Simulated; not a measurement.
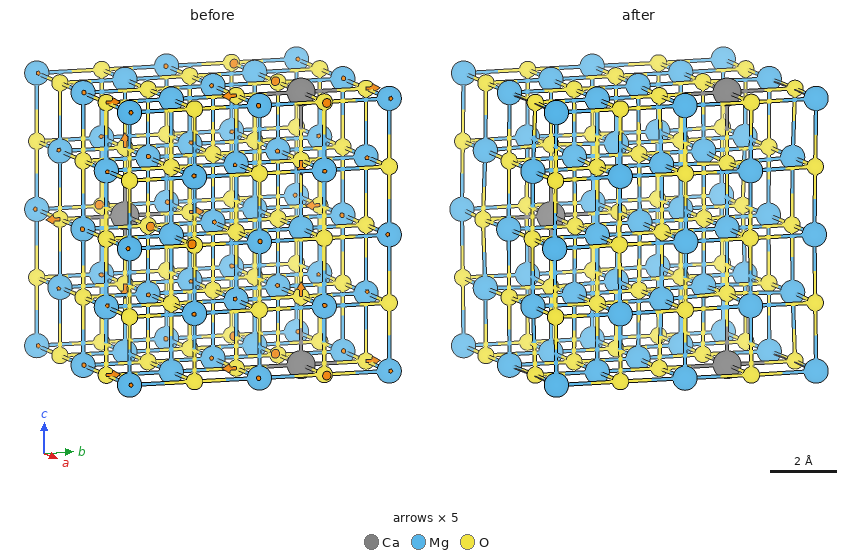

The structure of a defect cell of composition CaMg₁₅O₁₆ before (left) and after (right) a relaxation, at one scale. The orange arrows give the displacements, magnified 5 times.

A ball-and-stick model of the conventional cell (2 times the calculation's cell), seen slightly off an axis. Lengths and directions refer to the drawn axes.

Level of theory: DFT PBEsol, scalar-relativistic, plane waves, PAW. (plane-wave cutoff 420 eV; k-point mesh 2 × 2 × 2; occupations gaussian; smearing width 0.02 eV; mesh shifted by (0.5, 0.5, 0.5); no spin polarisation; atoms relaxed in a fixed cell; force threshold 0.03 eV/Å; at most 40 steps)

Question: What changed between the two?

Answer: The largest moves, 0.097 Å, are those of O atoms. By element the largest moves are O 0.097 Å, Mg 0.028 Å. Ca stays in place. The cell stays as it was. Near-neighbour distances that change, for instance: Ca–O 2.107 → 2.204 Å, Mg–O 2.107 → 2.010 Å, Ca–Mg 2.980 → 3.008 Å, Mg–O 2.107 → 2.129 Å. Among the angles between lasting bonds that change: Mg–O–Mg 180.0° → 175.9°, O–Mg–O 90.0° → 94.1°, O–Mg–O 90.0° → 87.4°. After 2 accepted moves (3 points after the start) the energy has fallen by 0.623 eV per cell of the calculation. The largest force component goes from 2 to 0.02 eV/Å. 1 step only repeated the SCF at the same geometry. The run took 6.3 s on 8 threads of Arm Neoverse V1, with other jobs on the host, peak memory 0.77 GiB.

Limits of the set-up: the periodic images lie only 7.3 Å apart, so the values are limited by the cell's size.
